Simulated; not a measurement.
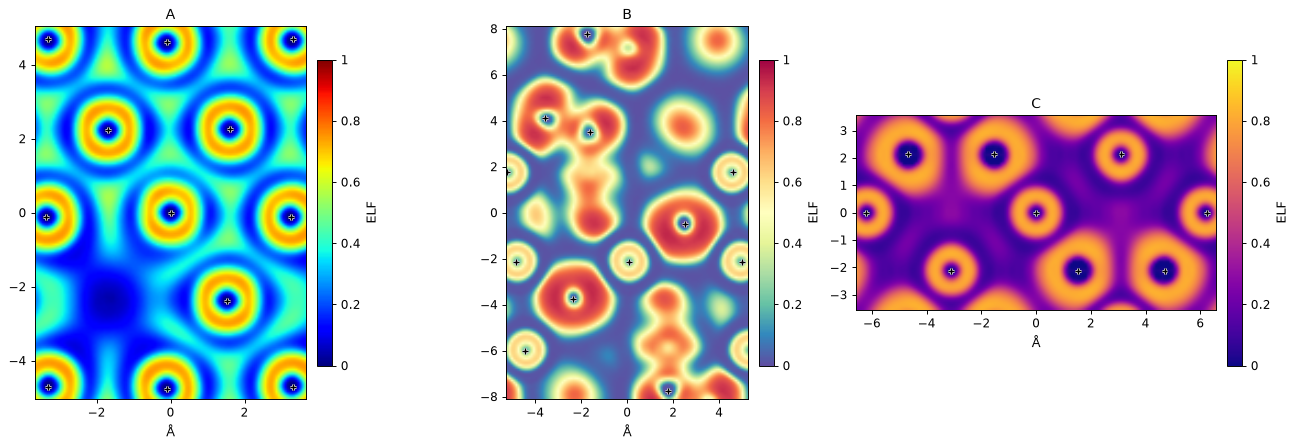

The ELF of 3 systems, each on a plane through atoms (crosses mark nuclei in the plane).

All numbers below come from DFT PBE, scalar-relativistic, plane waves, PAW.

System 1: ZrP, the (110) plane of the conventional cell. Space group P6₃/mmc; a generated structure, not necessarily the stable one.

```cif
data_structure
_symmetry_space_group_name_H-M 'P 1'
_symmetry_Int_Tables_number 1
_cell_length_a 3.7034
_cell_length_b 3.7034
_cell_length_c 12.4653
_cell_angle_alpha 90.000
_cell_angle_beta 90.000
_cell_angle_gamma 120.000
_cell_volume 148.06
loop_
_atom_site_label
_atom_site_type_symbol
_atom_site_fract_x
_atom_site_fract_y
_atom_site_fract_z
_atom_site_occupancy
Zr1 Zr 0.00000 0.00000 0.00000 1
P1 P 0.66667 0.33333 0.12387 1
Zr2 Zr 0.33333 0.66667 0.25000 1
P2 P 0.66667 0.33333 0.37613 1
Zr3 Zr 0.00000 0.00000 0.50000 1
P3 P 0.33333 0.66667 0.62387 1
Zr4 Zr 0.66667 0.33333 0.75000 1
P4 P 0.33333 0.66667 0.87613 1
```

System 2: Ta₁₄W (cell with a defect), the (11̄0) plane of the calculation cell. 

```cif
data_structure
_symmetry_space_group_name_H-M 'P 1'
_symmetry_Int_Tables_number 1
_cell_length_a 6.6381
_cell_length_b 6.6381
_cell_length_c 6.6381
_cell_angle_alpha 90.000
_cell_angle_beta 90.000
_cell_angle_gamma 90.000
_cell_volume 292.51
loop_
_atom_site_label
_atom_site_type_symbol
_atom_site_fract_x
_atom_site_fract_y
_atom_site_fract_z
_atom_site_occupancy
W1 W 0.25882 0.25882 0.25882 1
Ta1 Ta 0.49025 0.00441 0.00441 1
Ta2 Ta 0.00441 0.49025 0.00441 1
Ta3 Ta 0.00441 0.00441 0.49025 1
Ta4 Ta 0.49782 0.49782 0.00166 1
Ta5 Ta 0.49782 0.00166 0.49782 1
Ta6 Ta 0.75023 0.24674 0.24674 1
Ta7 Ta 0.00166 0.49782 0.49782 1
Ta8 Ta 0.24674 0.75023 0.24674 1
Ta9 Ta 0.24674 0.24674 0.75023 1
Ta10 Ta 0.50096 0.50096 0.50096 1
Ta11 Ta 0.75017 0.75017 0.24216 1
Ta12 Ta 0.75017 0.24216 0.75017 1
Ta13 Ta 0.24216 0.75017 0.75017 1
Ta14 Ta 0.75762 0.75762 0.75762 1
```

System 3: Na₂S₅, the (111) plane of the conventional cell. Space group Pnma; a cell that goes back to a database of computed crystals (as listed there, or changed since), not necessarily the ambient phase; started from the database_62 prototype, which need not be the ambient phase.

Question: Match each panel to its system.

Answer: Panel A is system 2, Ta₁₄W: the plane holds W and Ta. Ta–W (2.78 Å): the ELF is about 0.35 at the midpoint. Panel B is system 3, Na₂S₅: the plane holds Na and S. S–S (2.08 Å): the ELF peaks at about 0.85 between the atoms. Panel C is system 1, ZrP: the plane holds Zr and P. Zr–P (2.64 Å): the ELF peaks at about 0.80 in the valence shell of P, 0.9 Å from its nucleus, and is about 0.35 at the midpoint.

Wall-clock times: PBE relaxation (15 atoms), 89 s on 4 threads; PBE cell relaxation (2 runs, 8 to 28 atoms), 1.8 to 7.6 min each on one thread. They ran on Arm Neoverse V1. Launch command of the longest: `dft run input.yaml --threads 1 --pin off --max-ram 2560MiB --backend cpu --events-out ev --progress --plain --runs-dir out`. Each time covers all that its run computed. The hosts were shared, so the times are rough. The program was a development build.
